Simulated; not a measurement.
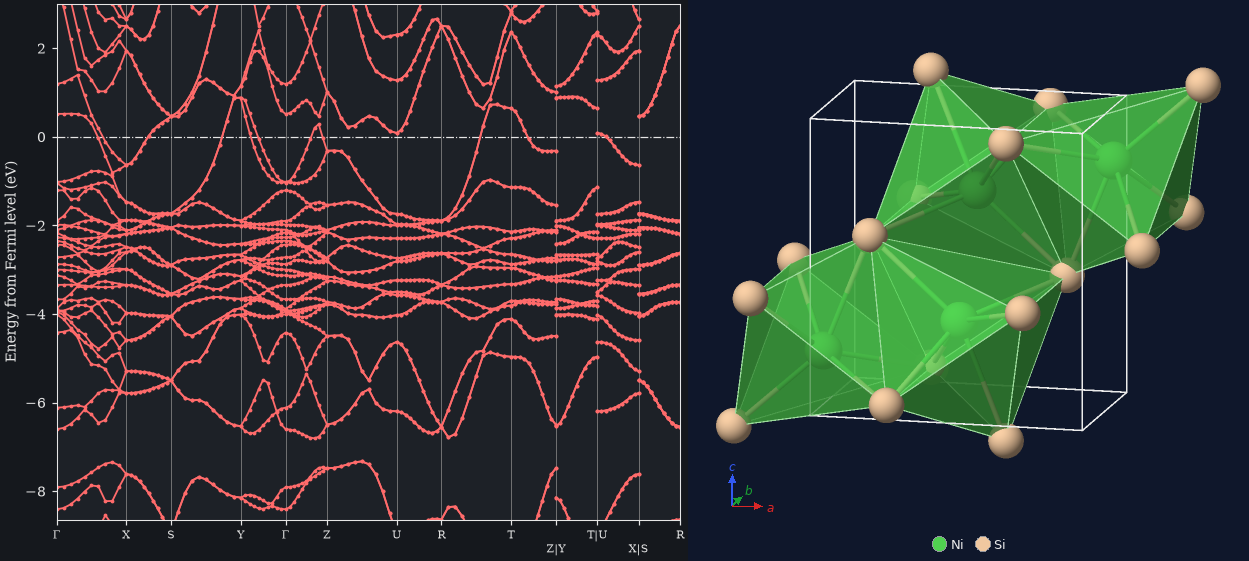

Band structure, beside the structure. Energies are counted from the Fermi level.

System: NiSi, space group Pnma (No. 62), 8 atoms in the cell.

```xyz
8
Lattice="5.1731 0.0000 0.0000 0.0000 3.3381 0.0000 0.0000 0.0000 5.6049" Properties=species:S:1:pos:R:3 pbc="T T T"
Ni    5.1328    2.5036    4.5539
Ni    2.6268    0.8345    1.7514
Ni    2.5463    2.5036    3.8535
Ni    0.0403    0.8345    1.0510
Si    3.5111    0.8345    5.1425
Si    4.2486    2.5036    2.3400
Si    0.9245    0.8345    3.2649
Si    1.6620    2.5036    0.4624
```

PBE, built-in PAW, collinear spin, ferromagnetic start that ends with little or no moment, no spin-orbit coupling, 5×8×5 k mesh, 420 eV cutoff, Fermi-Dirac smearing of 0.05 eV.

Does this material conduct, going by its bands?

Answer. A metal: 4 bands cross the Fermi level along this path.

Which levels at R lie nearest to the Fermi level?

Answer. At R the nearest levels lie 1.89 eV below and 2.51 eV above the Fermi level.

Bands are joined in order of energy, so crossings between the computed points show as kinks or gaps. In reduced coordinates of the cell that was run, X is (0, −0.5, 0), S is (−0.5, −0.5, 0), Y is (−0.5, 0, 0), Z is (0, 0, −0.5), U is (0, −0.5, −0.5), R is (−0.5, −0.5, −0.5) and T is (−0.5, 0, −0.5).

The PBE band structure behind this (8 atoms in its input) took 26 s of wall time on 4 threads of Arm Neoverse V2, with a peak memory of 0.9 GiB. Command: `dft run input.yaml --threads 4 --pin off --max-ram 11264MiB --backend cpu --events-out ev --progress --plain --runs-dir out`. The host was shared with other jobs. The program was a development build.
